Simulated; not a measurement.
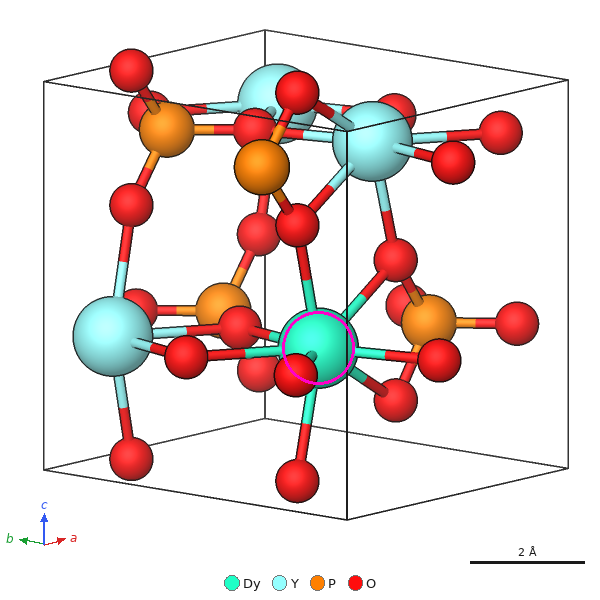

The image is a ball-and-stick drawing of a crystal, viewed from a general direction. The supercell is outlined; an atom on or near a face, edge or corner is repeated at each equivalent position. The host is YPO₄, in a cell of 24 sites, and the cell carries a charge of -1. A ring marks the defect's site.

Q: Spot the defect.

A: Dysprosium on an yttrium site (a substitutional impurity). It is bonded to eight O at about 2.4 to 2.5 Å.

The atoms were relaxed in the host's cell with DFT PBE+U, scalar-relativistic, plane waves, PAW.

Time and hardware: the PBE+U relaxation behind this (24 atoms in its input) needed 1.7 min of wall time on 8 threads of Arm Neoverse V1, with a peak memory of 1.5 GiB. The machine was shared, and the program was a development build.
